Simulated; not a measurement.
# YSe (Fm-3m): notebook

One crystal, YSe, is run at these levels: LDA+U; tasks: band structure.

Program: an electronic-structure code. These are calculated values, not measurements. Logs are shortened: lines on timing, memory, paths and dates and some standing lists are left out, and cuts for length are marked.

**1. Starting point**

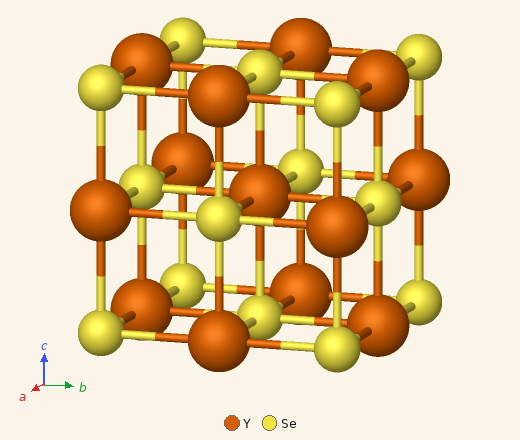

The structure, seen slightly off an axis (yttrium orange, selenium yellow).

**2. Band structure, LDA+U**

Input file input.yaml:

```yaml
crystal:
  lattice:
    - [0.0, 2.8515, 2.8515]
    - [2.8515, 0.0, 2.8515]
    - [2.8515, 2.8515, 0.0]
  atoms:
    - { symbol: "Y", position: [0.5, 0.5, 0.5] }
    - { symbol: Se, position: [0.0, 0.0, 0.0] }
hamiltonian:
  xc: lda
  pseudopotentials: { kind: paw }
  hubbard: { sites: [{ species: "Y", l: d, u_eff: 4.0 }] }
kpoints:
  mp_grid: { grid: [8, 8, 8] }
  band_path:
    path:
      - [[0.0, 0.0, 0.0], [0.5, 0.0, 0.5], [0.5, 0.25, 0.75], [0.375, 0.375, 0.75], [0.0, 0.0, 0.0], [0.5, 0.5, 0.5], [0.625, 0.25, 0.625], [0.5, 0.25, 0.75], [0.5, 0.5, 0.5], [0.375, 0.375, 0.75]]
      - [[0.625, 0.25, 0.625], [0.5, 0.0, 0.5]]
    npoints: 14
scf:
  occupations: { method: fermi_dirac, width: 0.05 }
  n_extra_bands: 6
output:
  forces: true
  stress: true
  eigenvalues: true
  fatbands: true
  write_density: true
  write_potential: true
  elf: true
  volumetric_format: npy
```

Potentials or basis: built-in PAW.

The run is started by

```
> dft run input.yaml --threads 2 --pin off --max-ram 5632MiB --backend cpu --events-out ev --progress --plain --runs-dir out
```

The log of the run:

```text
Warning: RAYON_NUM_THREADS=2 ignored (pool sized by the plan → 2); use --threads N
Y: projections on atomic orbitals take those of the free atom [Ar 3d10] 4s2 4p6 4d1 5s2, of charge +0.00 (hamiltonian.pseudopotentials.projection_atoms); the dataset's partial waves leave at most 3.7e-6 of an orbital's norm unspanned inside its sphere
Se: projections on atomic orbitals take those of the free atom [Ar] 3d10 4s2 4p4, of charge +0.00 (hamiltonian.pseudopotentials.projection_atoms); the dataset's partial waves leave at most 2.3e-6 of an orbital's norm unspanned inside its sphere
scf.n_extra_bands = 6 over 14 filled bands (N_el = 27.0): the run solves 20 bands
Engine: dft, aarch64-unknown-linux-gnu
Pseudopotentials: kind: paw
Pseudopotential: Y, paw, valence charge 11, recommended cutoff 420 eV (normal), Y.paw
Pseudopotential: Se, paw, valence charge 16, recommended cutoff 420 eV (normal), Se.paw
Functional definition: SPW92
  exchange = slater_x
  correlation = pw_c
Crystal: 2 atoms, lattice volume = 46.371 Å³
Basis set: ecut = 420 eV, 893 PW (Γ)
Bands: 20, of which v1, the nominal top of the filled ones, is band 14 counted from 1 (13 counted from 0)
Symmetry: 48 space group operations
Space group: Fm-3m (ITA 225), of the structure as read, at distance tolerance 3.6e-5 Å
k-points: 29 of 512
Non-local potential: Y, projectors of the file, l = 0: 3, l = 1: 2, l = 2: 2, l = 3: 1
Non-local potential: Se, projectors of the file, l = 0: 2, l = 1: 2, l = 2: 3, l = 3: 1
PAW form: soft (Blöchl's): semilocal exchange-correlation on the pseudo side does not see the compensation charge
PAW frozen core: Y, regenerated for the run's functional, and the local potential with it (the file was generated under x = pbe(κ = 0.804, μ = 0.2195149727645171), c = pbe(β = 0.06672455060314922))
PAW frozen core: Se, regenerated for the run's functional, and the local potential with it (the file was generated under x = pbe(κ = 0.804, μ = 0.2195149727645171), c = pbe(β = 0.06672455060314922))
PAW one-centre angular grid: Y, 590 points (default); XC on 64 Gauss nodes
PAW one-centre angular grid: Se, 590 points (default); XC on 64 Gauss nodes
Initial density: superposition of atomic densities (chi_scale 0.1, normalization cell, long waves kept (reshape's long-wave potential 0.00 eV rms))
Initial wavefunctions: pseudopotential atomic-orbital guess
Functional: x = slater, c = lda
SCF iter   1: F=—  HF=-9129.298638 eV  |F-HF|=—  |Δ(HF+E_count)|=         —  Δρ=3.92e-2  dr2=8.41e-1  ethr=3.10e-3  ⟨swp⟩=5.8  Hψ=2686  notcnv=0
preconditioner: auto → Kerker (q_TF=auto, 2.493 Å⁻¹)  [metal: Δε(μ)=0.140 eV  Ē_g=9.680 eV  σ=0.050 eV  W_gap=0.48  n_scr=14 (ndim 8)  ℏωp=16.4 eV  f_vac=0.000  D(μ)=1.56/eV (n_scr^D=14)]
SCF iter   2: F=—  HF=-9129.252110 eV  |F-HF|=—  |Δ(HF+E_count)|=   4.65e-2  Δρ=2.25e-2  dr2=2.90e-1  ethr=3.10e-3  ⟨swp⟩=2.0  Hψ=958  notcnv=0  defer=26
SCF iter   3: F=—  HF=-9129.171509 eV  |F-HF|=—  |Δ(HF+E_count)|=   8.06e-2  Δρ=4.85e-3  dr2=1.11e-2  ethr=1.07e-3  ⟨swp⟩=3.2  Hψ=1112  notcnv=0  defer=26
SCF iter   4: F=—  HF=-9129.165421 eV  |F-HF|=—  |Δ(HF+E_count)|=   6.09e-3  Δρ=2.02e-3  dr2=1.24e-3  ethr=4.11e-5  ⟨swp⟩=2.0  Hψ=1105  notcnv=0  defer=26
SCF iter   5: F=—  HF=-9129.165337 eV  |F-HF|=—  |Δ(HF+E_count)|=   8.32e-5  Δρ=4.35e-4  dr2=1.13e-4  ethr=4.60e-6  ⟨swp⟩=2.8  Hψ=1048  notcnv=0  defer=26
SCF iter   6: F=—  HF=-9129.165322 eV  |F-HF|=—  |Δ(HF+E_count)|=   1.57e-5  Δρ=1.09e-4  dr2=8.57e-6  ethr=4.18e-7  ⟨swp⟩=2.5  Hψ=910  notcnv=0  defer=26
SCF iter   7: F=—  HF=-9129.165321 eV  |F-HF|=—  |Δ(HF+E_count)|=   3.18e-7  Δρ=1.45e-5  dr2=9.28e-8  ethr=3.70e-10  ⟨swp⟩=10.6  Hψ=3755  notcnv=0
SCF iter   8: F=-9129.165321 eV  HF=-9129.165321 eV  |F-HF|=8.37e-10  |Δ(HF+E_count)|=   1.27e-8  Δρ=2.14e-6  dr2=1.54e-9  ethr=3.44e-10  ⟨swp⟩=5.1  Hψ=2837  notcnv=0
SCF 1 converged in 8 iterations: F = -9129.165321 eV  dr2 = 1.54e-9
NSCF: frozen V_eff on 142 k-points
SCF converged after 8 iterations
Free energy (F): -9129.165321 eV
Harris-Foulkes:  -9129.165321 eV  (|F-HF|=8.37e-10)
Internal energy: -9129.154072 eV  (E = F + TS)
E sigma→0 (E₀):  -9129.159697 eV
Entropy (-TS):   -0.011250 eV (-5.625 meV/atom)
Fermi energy:    13.556427 eV
--- Per-component energies (eV) ---
  E_band       = -428.346137
  E_kinetic    = 429.342389
  E_local      = -2883.938038  (includes V_loc(G=0)·N_el)
  E_nonlocal   = -536.560853
  E_hartree    = 1351.499527
  E_xc         = -278.462708
  E_vxc        = -301.154616  (∫ρ·V_xc dr)
  E_hubbard    = 3.355601  (on-site DFT+U / exact-exchange correction)
  E_vhub       = 2.438327  (the Hubbard potential's part of the band-sum identity)
  E_paw        = -4550.516169  (= ΣΔE_a)
  E_vpaw       = 158.527855  (= ΣTr[D̂ρ^β])
  E_aug_tail   = -0.000596  (compensation charges beyond the density's cutoff)
  E_ewald      = -2666.420173
  E_core_change = 2.546948  (= ΣΔE_core)
  E_smearing   = -0.011250  (= −TS)
  E_closure    = -0.000000  (closes the sum)
  Σ components = -9129.165321   (vs F -9129.165321, Δ=0.00e0)
--- Forces (eV/Å), atoms counted from 1 ---
  atom   1  Y      0.00000000     0.00000000     0.00000000
  atom   2  Se     0.00000000    -0.00000000    -0.00000000
  max |Σ_I F_I| component: 3.54e-29 eV/Å
--- Stress (GPa, compression-positive) ---
        2.289326       0.000000      -0.000000
        0.000000       2.289326       0.000000
        0.000000      -0.000000       2.289326
  P = ⅓ Tr σ = 2.2893 GPa (22.893 kbar)
--- Band table (eV; the first three rows and the last of 29) ---
  k-point 0: bands = ["-35.8785", "-35.8785", "-35.8660", "-35.8660", "-35.8660", "-31.0619", "-11.0441", "-11.0441", "-11.0441", "-2.2231", "10.0106", "10.0106", "10.0106", "13.4580", "13.4580", "13.4580", "13.5565", "14.3641", "14.3641", "18.9846"]
  k-point 1: bands = ["-35.8786", "-35.8786", "-35.8661", "-35.8661", "-35.8661", "-31.0589", "-11.0885", "-11.0465", "-11.0465", "-2.0749", "9.0947", "9.6665", "9.6665", "13.4657", "13.7274", "13.7274", "14.6332", "14.9606", "14.9606", "19.5911"]
  k-point 2: bands = ["-35.8789", "-35.8789", "-35.8661", "-35.8661", "-35.8661", "-31.0484", "-11.1937", "-11.0527", "-11.0527", "-1.6970", "7.6782", "9.0497", "9.0497", "13.5969", "14.4023", "14.4023", "16.3712", "16.3812", "16.3812", "20.1253"]
  k-point 28: bands = ["-35.8798", "-35.8791", "-35.8660", "-35.8660", "-35.8660", "-31.0367", "-11.1863", "-11.1863", "-11.1355", "-1.1317", "7.9449", "8.0106", "8.0106", "14.3898", "14.3898", "15.5025", "16.4299", "16.8285", "20.1752", "20.3757"]
Occupation matrices written to <dir>
```

fatbands.tsv:

```text
# ik	k_distance	band	e_minus_ef	y0_l0_4S	y0_l0_5S	y0_l1_4P	y0_l2_4D	se1_l0_4S	se1_l1_4P	se1_l2_3D
# projection_atom_Y: [Ar 3d10] 4s2 4p6 4d1 5s2
# projection_atom_Se: [Ar] 3d10 4s2 4p4
# fermi_ev = 13.556427
# lock_threshold_ev = 1e-12
# [0, 0, 0] at k_distance = 0.000000
# [0.5, 0, 0.5] at k_distance = 1.101733
# [0.5, 0.25, 0.75] at k_distance = 1.652600
# [0.375, 0.375, 0.75] at k_distance = 2.042122
# [0, 0, 0] at k_distance = 3.210686
# [0.5, 0.5, 0.5] at k_distance = 4.164815
# [0.625, 0.25, 0.625] at k_distance = 4.839486
# [0.5, 0.25, 0.75] at k_distance = 5.229008
# [0.5, 0.5, 0.5] at k_distance = 6.008051
# [0.375, 0.375, 0.75] at k_distance = 6.682722
# [0.625, 0.25, 0.625] at k_distance = 6.682722
# [0.5, 0, 0.5] at k_distance = 7.072244
# jumps = 127
# n_points = 142
0	0.000000	0	-49.434954	0.000000	0.000000	0.000000	0.000023	0.000000	0.000000	0.999965
0	0.000000	1	-49.434954	0.000000	0.000000	0.000000	0.000023	0.000000	0.000000	0.999965
0	0.000000	2	-49.422464	0.000000	0.000000	0.000000	0.000048	0.000000	0.000000	0.999942
0	0.000000	3	-49.422464	0.000000	0.000000	0.000000	0.000048	0.000000	0.000000	0.999942
0	0.000000	4	-49.422464	0.000000	0.000000	0.000000	0.000048	0.000000	0.000000	0.999942
0	0.000000	5	-44.618296	0.970151	0.029103	0.000000	0.000000	0.000727	0.000000	0.000000
[... 2263 lines left out ...]
113	6.056242	9	-14.657353	0.000000	0.000000	0.032699	0.002554	0.960515	0.000112	0.000000
113	6.056242	10	-7.332722	0.016977	0.165654	0.000259	0.215465	0.000000	0.600899	0.000000
113	6.056242	11
```

Run time: 3.8 s. Hardware: 2 threads of Arm Neoverse V1, shared host; peak memory 0.37 GiB.

Results:

- Free energy: -9129.1653 eV
- Pressure: 2.3 GPa
- Band gap on the k mesh: none (metal or under the smearing width)

Levels at the corners of the path, in eV from the Fermi level:
| point | band 9 | band 10 | band 11 | band 12 | band 13 | band 14 | band 15 | band 16 | band 17 | band 18 |
| --- | --- | --- | --- | --- | --- | --- | --- | --- | --- | --- |
| Γ | -24.60 | -15.78 | -3.55 | -3.55 | -3.55 | -0.10 | -0.10 | -0.10 | 0.00 | 0.81 |
| X | -24.68 | -14.85 | -6.10 | -4.46 | -4.46 | -2.00 | 1.70 | 1.90 | 3.26 | 3.26 |
| W | -24.69 | -14.69 | -5.61 | -5.55 | -5.55 | 0.83 | 0.83 | 1.95 | 2.87 | 3.27 |
| K | -24.66 | -14.71 | -5.87 | -5.82 | -4.83 | -0.52 | 2.49 | 2.68 | 2.70 | 3.23 |
| Γ | -24.60 | -15.78 | -3.55 | -3.55 | -3.55 | -0.10 | -0.10 | -0.10 | 0.00 | 0.81 |
| L | -24.62 | -14.66 | -7.34 | -5.14 | -5.14 | 0.99 | 2.28 | 2.37 | 2.37 | 4.90 |
| U | -24.66 | -14.71 | -5.87 | -5.82 | -4.83 | -0.52 | 2.49 | 2.68 | 2.70 | 3.23 |
| W | -24.69 | -14.69 | -5.61 | -5.55 | -5.55 | 0.83 | 0.83 | 1.95 | 2.87 | 3.27 |
| L | -24.62 | -14.66 | -7.34 | -5.14 | -5.14 | 0.99 | 2.28 | 2.37 | 2.37 | 4.90 |
| K | -24.66 | -14.71 | -5.87 | -5.82 | -4.83 | -0.52 | 2.49 | 2.68 | 2.70 | 3.23 |
| U | -24.66 | -14.71 | -5.87 | -5.82 | -4.83 | -0.52 | 2.49 | 2.68 | 2.70 | 3.23 |
| X | -24.68 | -14.85 | -6.10 | -4.46 | -4.46 | -2.00 | 1.70 | 1.90 | 3.26 | 3.26 |

Eigenvalues of the final occupation matrices:
```tsv
site	spin	trace	eigenvalues
site 1	1	1.07	0.20 0.20 0.23 0.23 0.23
```

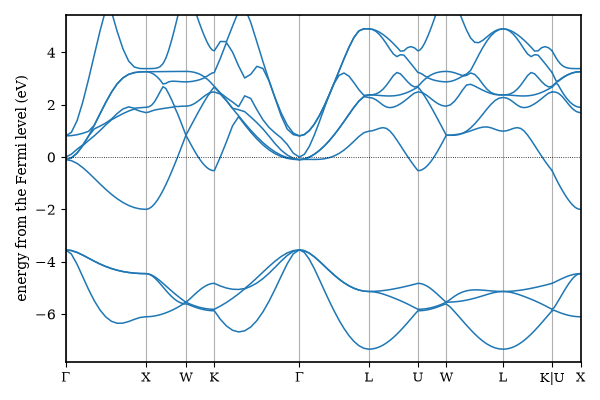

Bands along the path. Deeper bands lie below the picture.

Axes a, b and c in the maps are those of the conventional cell.

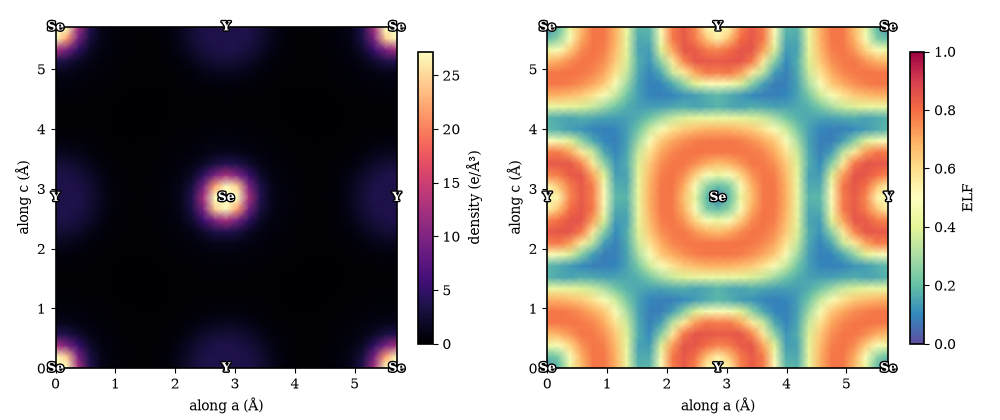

Density (left) and ELF (right) in the ac plane at y = 0.000 (fractional), which holds Y and Se. Only atoms in the plane are labelled; the density scale stops at 27.22 e/Å³. Both are smooth PAW fields of the valence electrons: close to the nuclei they are not physical.

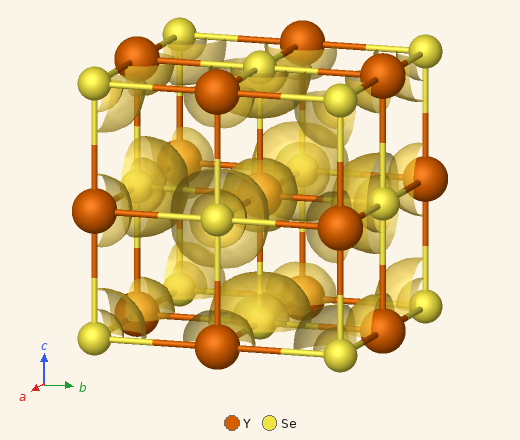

Surface of ELF = 0.73, just under the lower of the main maxima, in one cell; it is cut at the cell's faces.

Maxima of ELF: 0.79 in the shell around Se, 0.8 Å from Se.

Caveat: U without spin polarisation on a metal has little footing; the PAW data sets come from PBE, with cores solved anew for the run's functional, which leaves a small shift of forces and pressure.

**3. Band structure, LDA+U**

input.yaml, as its differences from that of step 2:

```diff
@@ -11,3 +11,3 @@
   pseudopotentials: { kind: paw }
-  hubbard: { sites: [{ species: "Y", l: d, u_eff: 4.0 }] }
+  hubbard: { sites: [{ species: "Y", l: d, u_eff: 5.0 }] }
 kpoints:
@@ -26,6 +26,2 @@
   eigenvalues: true
-  fatbands: true
-  write_density: true
-  write_potential: true
-  elf: true
-  volumetric_format: npy
+  fatbands: false
```

Potentials or basis: built-in PAW.

The run is started by

```
> dft run input.yaml --threads 2 --pin off --max-ram 5632MiB --backend cpu --events-out ev --progress --plain --runs-dir out
```

Run time: 2.9 s. Hardware: 2 threads of Arm Neoverse V1, shared host; peak memory 0.36 GiB.

It converged, with:

```yaml
Free_energy: -9128.3343 eV
Pressure: 3.8 GPa
Band_gap_on_the_k_mesh: none (metal or under the smearing width)
```

Levels at the corners of the path, in eV from the Fermi level:
```csv
point,band 11,band 12,band 13,band 14,band 15,band 16,band 17,band 18
Γ,-3.70,-3.70,-3.70,-0.20,-0.06,-0.06,-0.06,0.89
X,-6.29,-4.62,-4.62,-1.94,1.48,1.97,3.28,3.28
W,-5.74,-5.69,-5.69,0.84,0.84,1.85,2.86,3.29
K,-6.01,-5.97,-4.94,-0.51,2.35,2.70,2.71,3.22
Γ,-3.70,-3.70,-3.70,-0.20,-0.06,-0.06,-0.06,0.89
L,-7.47,-5.21,-5.21,0.78,2.25,2.40,2.40,4.69
U,-6.01,-5.97,-4.94,-0.51,2.35,2.70,2.71,3.22
W,-5.74,-5.69,-5.69,0.84,0.84,1.85,2.86,3.29
L,-7.47,-5.21,-5.21,0.78,2.25,2.40,2.40,4.69
K,-6.01,-5.97,-4.94,-0.51,2.35,2.70,2.71,3.22
U,-6.01,-5.97,-4.94,-0.51,2.35,2.70,2.71,3.22
X,-6.29,-4.62,-4.62,-1.94,1.48,1.97,3.28,3.28
```

Eigenvalues of the final occupation matrices:
```tsv
site	spin	trace	eigenvalues
site 1	1	1.04	0.19 0.19 0.22 0.22 0.22
```

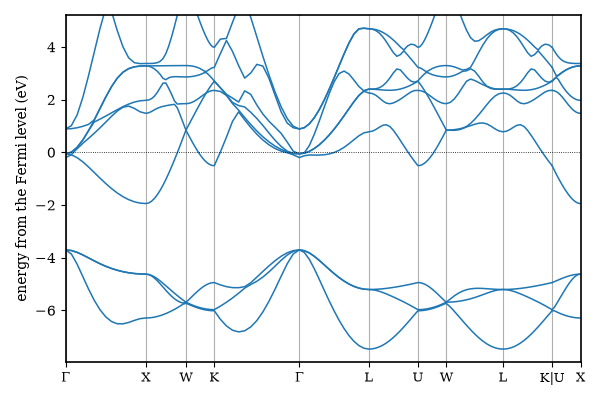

Bands along the path. Deeper bands lie below the picture.

Caveat: U without spin polarisation on a metal has little footing; the PAW data sets come from PBE, with cores solved anew for the run's functional, which leaves a small shift of forces and pressure.
